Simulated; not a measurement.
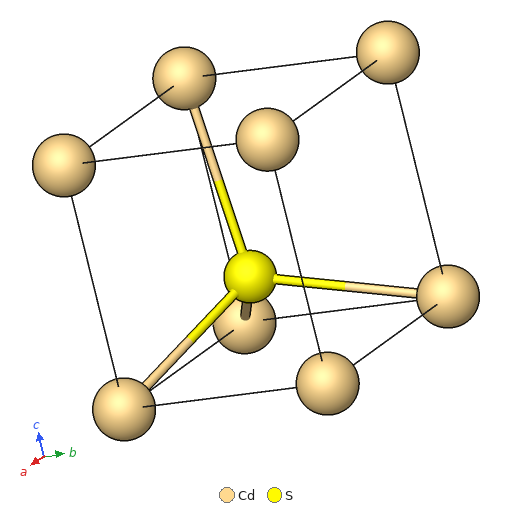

System: CdS, space group F-43m (No. 216). The picture shows the cell.

The given structure:
```yaml
crystal:
  lattice:
    - [0.00000, 2.96333, 2.96333]
    - [2.96333, 0.00000, 2.96333]
    - [2.96333, 2.96333, 0.00000]
  atoms:
    - { symbol: Cd, position: [0.00000, 0.00000, 0.00000] }
    - { symbol: S, position: [0.25000, 0.25000, 0.25000] }
```

Method: elastic stress-strain coefficients at zero temperature from small strains of the given cell, Voigt order xx yy zz yz xz xy, Cartesian axes of the cell vectors; plane waves with PAW datasets, Γ-centred k mesh. Level: PBE, no spin polarisation.

```tsv
setting	value
wave cutoff	420 eV
k mesh	8×8×8
occupations	fixed
ions	relaxed
strain amplitude	0.002
```

Describe the result: the sound velocities against the direction of travel in the xy plane, from the elastic constants and the density.

Along x the longitudinal wave runs at 3.80 km/s and the transverse ones at 2.37 and 2.37 km/s, the same along y and z; along x + y they run at 4.23, 2.37 and 1.46 km/s (density 4.61 g/cm³). Over all directions E runs from 28 to 67 GPa, a ratio of 2.4. E is 28 GPa along x, y and z alike, and 67 GPa along the body diagonal x + y + z. The Hill averages are K = 53 GPa and G = 18 GPa, Poisson's ratio 0.35; K/G = 3.05.

Stiffness matrix C (GPa), Voigt order:
|  | xx | yy | zz | yz | xz | xy |
| --- | --- | --- | --- | --- | --- | --- |
| xx | 66.6 | 46.9 | 46.9 | 0.0 | 0.0 | 0.0 |
| yy | 46.9 | 66.6 | 46.9 | 0.0 | 0.0 | 0.0 |
| zz | 46.9 | 46.9 | 66.6 | 0.0 | 0.0 | 0.0 |
| yz | 0.0 | 0.0 | 0.0 | 25.8 | 0.0 | 0.0 |
| xz | 0.0 | 0.0 | 0.0 | 0.0 | 25.8 | 0.0 |
| xy | 0.0 | 0.0 | 0.0 | 0.0 | 0.0 | 25.8 |

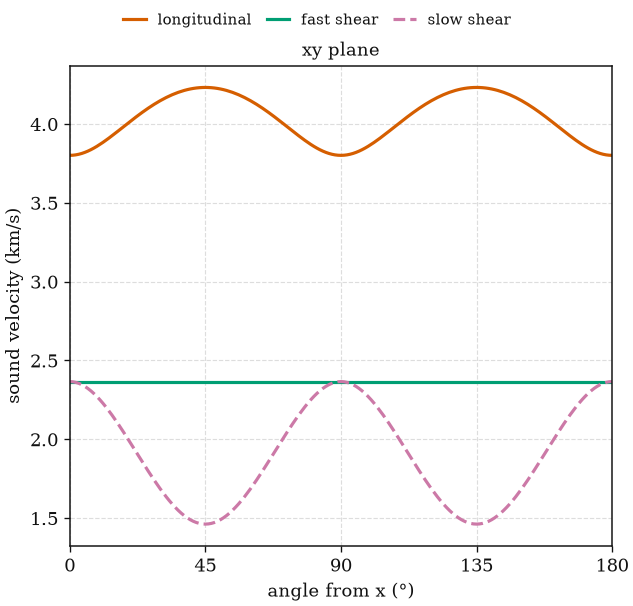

Cost: the PBE elastic-constant run behind this (2 atoms in its input) took 82 s (wall time) on one thread of Intel Xeon Platinum 8488C (Sapphire Rapids), with a peak memory of 0.55 GiB. Command: `dft run input.yaml --threads 1 --pin off --max-ram 2560MiB --backend cpu --events-out ev --progress --plain --runs-dir out`. The host was shared, so the time is rough. The program was a development build.
